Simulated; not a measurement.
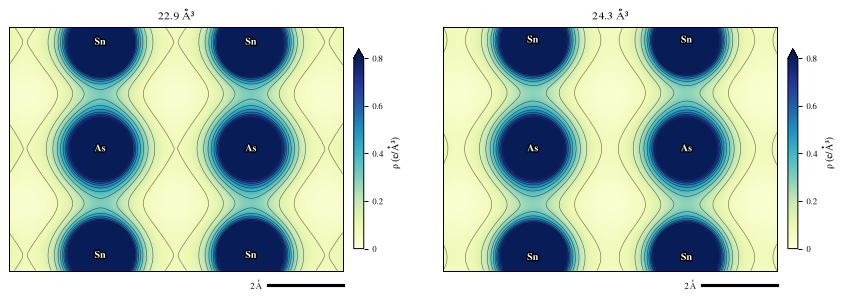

SnAs. The valence electron density of cells scaled evenly to different volumes (given per atom above each panel), on the (11̄0) plane of each (indices in the axes of the cell below), at one length scale and on one colour scale.

Level of theory: Kohn-Sham DFT of a periodic cell, exchange-only PBE, built-in PAW.

Core electrons are frozen (PAW), and the valence fields are smoothed inside the atomic spheres.

The largest cell:

```xyz
2
Lattice="0.0000 2.8962 2.8962 2.8962 0.0000 2.8962 2.8962 2.8962 0.0000" Properties=species:S:1:pos:R:3 pbc="T T T"
Sn    0.0000    0.0000    0.0000
As    2.8962    2.8962    2.8962
```

| volume (Å³/atom) | Sn–As contact in the plane (Å) | ρ at its midpoint (e/Å³) | pressure (GPa) | 
| --- | --- | --- | --- |
| 22.92 | 2.840 | 0.303 | 17.4 | 
| 23.38 | 2.859 | ? | ? | 
| 24.29 | 2.896 | 0.278 | 11.9 | 

What values belong in the row with question marks?

Over the known rows ln ρ falls by 1.54 per Å of Sn–As distance (the line through the two), which gives 0.294 e/Å³ at 2.859 Å; the calculation gives 0.295 e/Å³. For the pressure, a straight line in volume between the neighbouring rows gives 15.6 GPa; the calculation gives 15.4.

Run times: 3 timed runs behind this (inputs of 2 atoms) took 1.3 to 1.4 s of wall time each, on 2 threads of Arm Neoverse V1. Launch command: `dft run input.yaml --threads 2 --pin off --max-ram 5120MiB --backend cpu --events-out ev --progress --plain --runs-dir out`. The hosts were shared with other jobs. The program was a development build.
